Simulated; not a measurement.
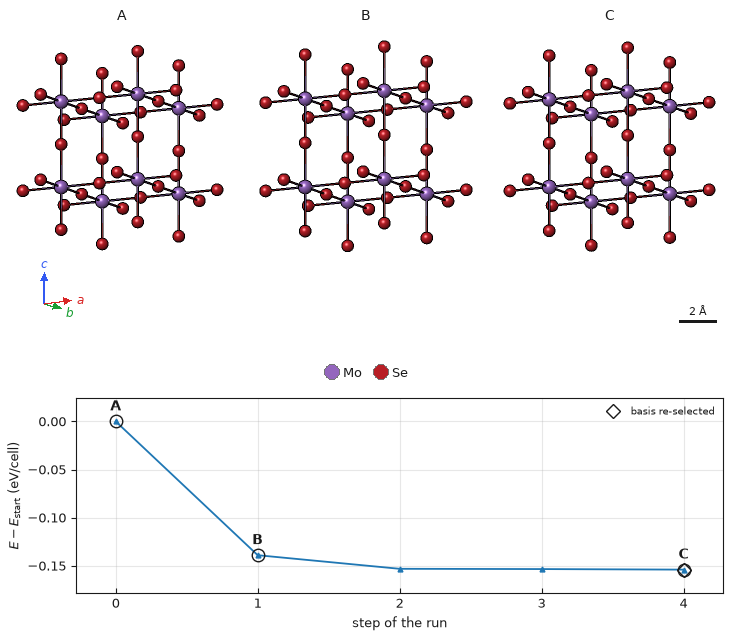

Frames of a relaxation of crystalline MoSe3 (a generated structure, set up in Pm-3m), marked on the history of the run. Style: ball-and-stick. Shown: the cell of the calculation, from a free direction.

Case: O → Se, W → Mo on all its sites, cell and atoms relaxed.

The calculation used DFT PBE+U, scalar-relativistic, plane waves, PAW.

Input
```yaml
crystal:
  lattice:
    - [4.8218001669, 0.0, 0.0]
    - [0.0, 4.8218001669, 0.0]
    - [0.0, 0.0, 4.8218001669]
  atoms:
    - { symbol: Mo, position: [0.0, 0.0, 0.0] }
    - { symbol: Se, position: [0.0, 0.0, 0.5] }
    - { symbol: Se, position: [0.0, 0.5, 0.0] }
    - { symbol: Se, position: [0.5, 0.0, 0.0] }
basis:
  ecutwfc: 420
kpoints:
  mp_grid: { grid: [10, 10, 10] }
hamiltonian:
  xc: pbe
  hubbard: { sites: [{ species: Mo, l: d, u_eff: 4.38 }] }
scf:
  occupations: { method: gaussian, width: 0.1 }
output:
  forces: true
  stress: true
  eigenvalues: true
relax:
  adjacent_minimum: "off"
  f_tol: 0.01
  max_steps: 60
  cell: { stress_tol: 0.1 }
```

Command:
```bash
dft run input.yaml --threads 1 --pin off --max-ram 2560MiB --backend cpu --events-out ev --progress --plain --runs-dir out
```

Q: Describe the path.

A: The energy falls by 0.154 eV per cell of the calculation in 3 accepted moves (4 points after the start). All forces vanish by symmetry, so only the cell relaxes. Pressure: 6.01 GPa at the start and −0.01 GPa at the end. The SCF was repeated once at an unchanged geometry on a basis and grid sized afresh for the cell, which shifted the energy by 0.6 meV per cell of the calculation at most. No atom moves by more than 0.005 Å relative to the cell. The volume changes by +7.9 %, with a = b = c 4.822 → 4.945 Å (+2.6 %). Among the contacts that change: Mo1–Se2 2.411 → 2.473 Å. The space group stays Pm-3m (No. 221). Energy changes below include the shifts from bases selected anew. From step 0 to 1: volume +10.5 %, energy −0.139 eV per cell of the calculation. From step 1 to 4: volume −2.4 %, energy −15.0 meV per cell of the calculation.

The PBE+U cell relaxation behind this (4 atoms in its input) needed 42 s of wall time on one thread of Intel Xeon Platinum 8559C (Emerald Rapids), with a peak memory of 0.7 GiB. The host was shared, so the time is rough. The program was a development build.
